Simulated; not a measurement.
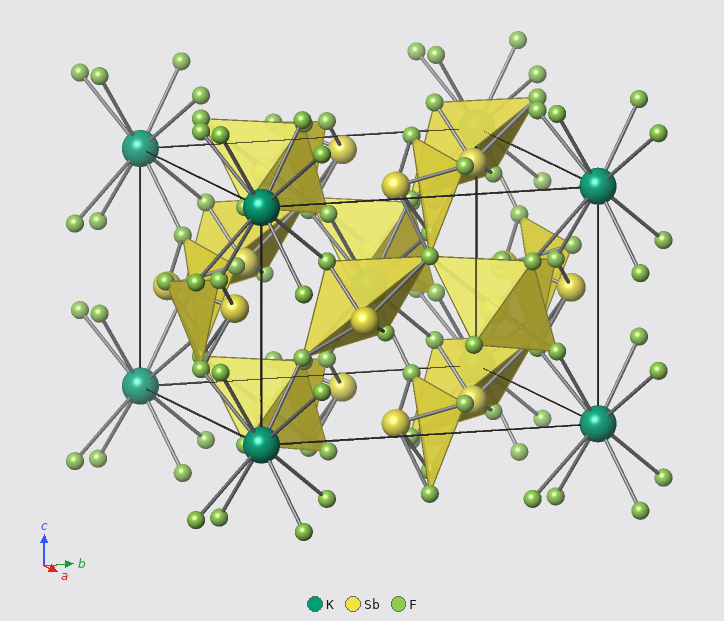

Polyhedral representation of a periodic structure, projected slightly off an axis. The frame is the conventional unit cell; atoms at its boundary are shown with their periodic copies. A few atoms beyond the faces are included. Cell: a = 9.374 Å, b = 9.374 Å, c = 6.324 Å, α = 90.00°, β = 90.00°, γ = 90.00°.

Characterise what is shown.

The solid is KSb₄F₁₃. The atoms follow space group I-4 (No. 82); the Bravais lattice is body-centred tetragonal. The cell has 36 atoms, namely 2 K, 8 Sb, 26 F. Taking every contact within bonding distance, one finds K 8, Sb 4 and F 1 to 4 (mean 1.8).

The starting point was a structure listed in the Materials Project. Earlier steps of the study, as a rule a relaxation of our own, may have changed the cell and positions, so they can lie some per cent off the listed ones. It went into a calculation with the program.

At this level of theory the run's own cell isn't at rest (compressed, at 5 GPa and force components up to 0.7 eV/Å), so its distances can differ from those at equilibrium, the more so the softer the solid.

Timing: the PBE band structure behind this (18 atoms in its input) took 31 s of wall time on one NVIDIA H100 GPU, with 4 threads of AMD EPYC 7R13 (Zen 3). The host was shared, so the time is rough. The program was a development build.
